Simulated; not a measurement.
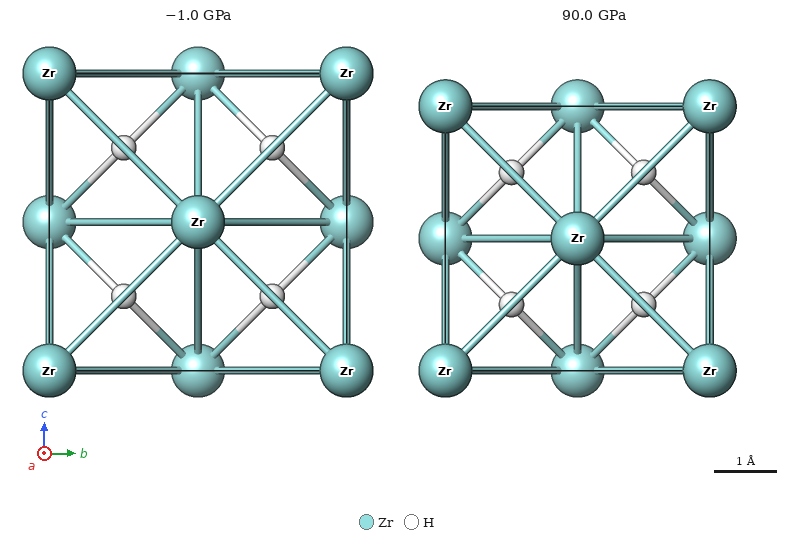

Solid ZrH₂ (set up in Fm-3m), relaxed (cell and atoms) at several target pressures. The picture shows the first and the last member. Style: ball-and-stick. Shown: the conventional cell (4 times the calculation's cell), along the a axis. Lengths and directions refer to the drawn axes.

Computed with an electronic-structure code: DFT PBE, scalar-relativistic, plane waves, PAW. Set-up: plane-wave cutoff 420 eV; k-point mesh 16 × 16 × 16; occupations gaussian; smearing width 0.1 eV; no spin polarisation; cell and atoms relaxed; force threshold 0.008 eV/Å.

```
pressure (GPa)  volume (Å³/atom)  a (Å)
          −1.0             9.332  4.820
           0.0             9.263  4.808
           1.0             9.193  4.796
           4.0             9.000  4.762
          12.0             8.574  4.686
          25.0             8.040  4.586
          50.0                 ?      ?
          90.0             6.569  4.288
```

> One row is withheld. What does the calculation give there?

Murnaghan's form V = V₀(1 + B′P/B₀)^(−1/B′), with V₀ = 9.263 Å³ from the row at zero pressure, fits the other rows with B₀ = 136 GPa and B′ = 3.48 (largest miss 0.007 Å³). At 50.0 GPa it gives 9.263 × (1 + 3.48 × 50.0/136)^(−1/3.48) = 7.310 Å³ per atom. The calculation gives 7.319 Å³/atom (a = 4.445 Å). The estimate is 0.009 Å³/atom too low. From the first member to the last: Zr–Zr 3.408 → 3.032 Å, H–Zr 2.087 → 1.857 Å.

The whole series:

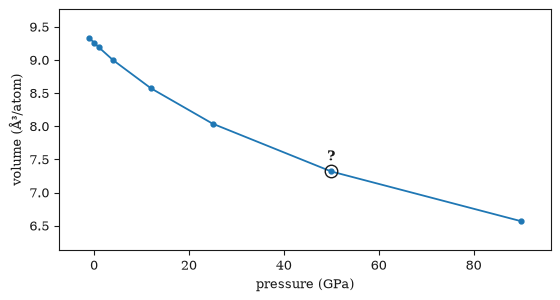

Cost: 8 of the runs behind this (inputs of 3 atoms) took 4.5 to 18 s of wall time each (median 8.8 s), on one thread (processor not recorded). Among them: PBE cell relaxation, 18 s. The program was a development build.
